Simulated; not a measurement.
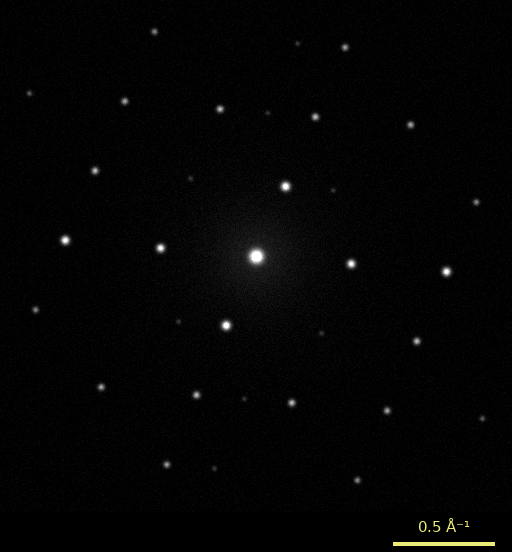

Computed electron diffraction pattern, 200 kV, single scattering only, B = 0.3 Å².

It belongs to RuSe2, space group Pa-3 (No. 205), a = 5.971 Å. Structure: the end point of a relaxation with DFT, PAW plane waves, r2scan.

```json
{"atom": "Ru", "site": "4a", "symmetry": ".-3.", "x": "0.0000", "y": "0.0000", "z": "0.0000"}
{"atom": "Se", "site": "8c", "symmetry": ".3.", "x": "0.3802", "y": "0.3802", "z": "0.3802"}
```

Measure the pattern against the scale bar and name the zone.

Answer. The spots form a centred rectangular net whose two shortest vectors correspond to d = 4.22 Å and 2.67 Å, 71.6° apart. They index as -1 1 0 (itself extinct) and -1 0 2, so the zone axis is [221] (or an equivalent direction of <221>).

The run behind this (12 atoms in its input) took 4.9 min of wall time on 2 threads of Arm Neoverse V1. The host was shared, so the time is rough. The program was a development build.
